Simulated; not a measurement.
This input was run:

```
crystal:
  lattice:
    - [2.7295635868, 0.0, 0.0]
    - [0.0, 4.7618295385, 0.0]
    - [0.0, 0.0, 23.7574678962]
  atoms:
    - { symbol: Re, position: [0.0, 0.3290270437, 0.3156902088] }
    - { symbol: Ru, position: [0.5, 0.8351198623, 0.3156902088] }
    - { symbol: Re, position: [0.0, 0.001225302, 0.4073324411] }
    - { symbol: Re, position: [0.5, 0.501225302, 0.4083577677] }
    - { symbol: Re, position: [0.5, 0.8290270437, 0.5] }
    - { symbol: Ru, position: [0.0, 0.3351198623, 0.5] }
    - { symbol: Re, position: [0.5, 0.501225302, 0.5916422323] }
    - { symbol: Re, position: [0.0, 0.001225302, 0.5926675589] }
    - { symbol: Re, position: [0.0, 0.3290270437, 0.6843097912] }
    - { symbol: Ru, position: [0.5, 0.8351198623, 0.6843097912] }
basis:
  ecutwfc: 420
kpoints:
  mp_grid: { grid: [13, 7, 1] }
hamiltonian:
  xc: pbesol
scf:
  occupations: { method: gaussian, width: 0.1 }
output:
  forces: true
  eigenvalues: true
  write_density: true
  write_potential: true
  elf: true
  volumetric_format: npy
efield:
  axis: 3
  dipole_correction: true
  ramp_width: 0.04
```

Launched with:
```bash
dft run input.yaml --threads 4 --pin off --max-ram 10240MiB --backend cpu --events-out ev --progress --plain --runs-dir out
```

What does the potential across the slab give for the work function?

The work function is 4.99 eV, the same on both faces. The two vacuum levels agree, so the slab has no net dipole along its normal. The outermost atoms are 8.8 Å apart, which leaves 15.0 Å of vacuum in a cell 23.8 Å high.

The atoms aren't at rest in this cell (largest force 1.7 eV/Å), so the relaxed material can differ. Spin-orbit coupling is left out, which matters for Re.

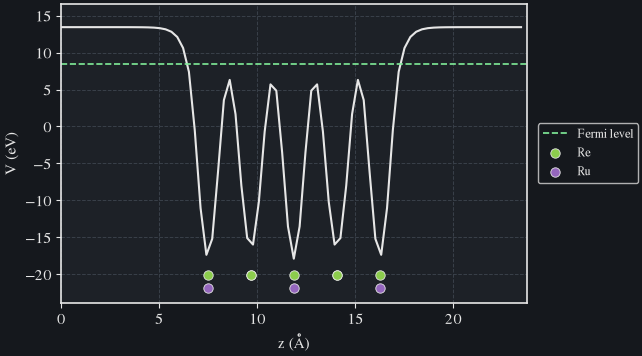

Plane-averaged electrostatic potential energy of an electron across the slab; circles at the bottom mark the heights of the atoms.

Cost: the PBEsol single point behind this (10 atoms in its input) needed 28 s of wall time on 4 threads of Arm Neoverse V2, with a peak memory of 1.1 GiB. The host was shared, and the program was a development build.
